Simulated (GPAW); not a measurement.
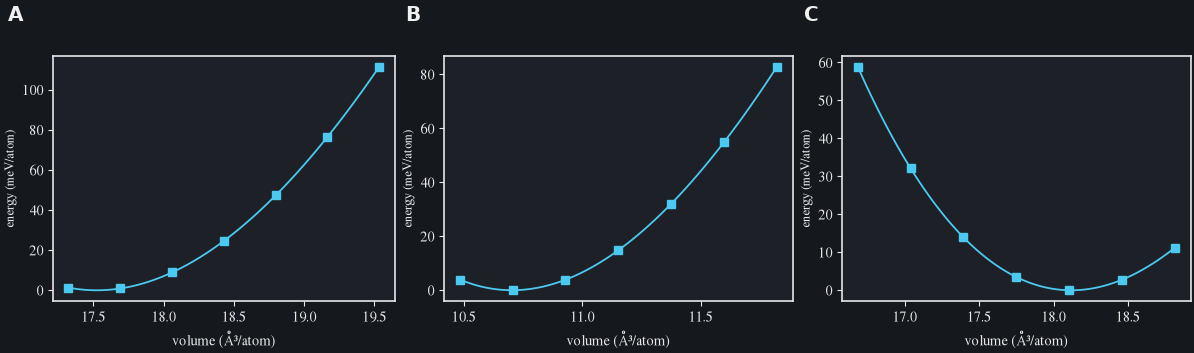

Each panel shows the energy against volume for one of these solids: HfO₂, Fm-3m (No. 225); MoS₂, R-3m (No. 166); Nb, Im-3m (No. 229).

Calculation (GPAW 26.7.0): PAW DFT in plane waves, on a grid or in atomic orbitals, no spin polarisation; energies at scaled volumes of the given cell, shape and fractions fixed, counted from the fit's minimum, third-order Birch-Murnaghan fit. Level: PBEsol.

### Match the panels to the solids.

A is Nb (energy from 1 meV/atom to 111 meV/atom, V0 17.52 Å³/atom, B0 181 GPa); B is HfO₂ (energy from −0.02 meV/atom to 82.81 meV/atom, V0 10.7 Å³/atom, B0 271 GPa); C is MoS₂ (energy from 0.00 meV/atom to 58.82 meV/atom, V0 18.12 Å³/atom, B0 144 GPa).

For MoS₂, limits of the calculation: the atomic fractions, and in a volume scan the shape, are frozen while scaling, which makes layered, chain and framework solids too stiff.

Time and hardware: 3 timed runs behind this (PBEsol equation of state) needed 83 s to 14 min of wall time each, on one thread of Arm Neoverse V1 or Intel Xeon at 2.7 GHz. The hosts were shared with other jobs.
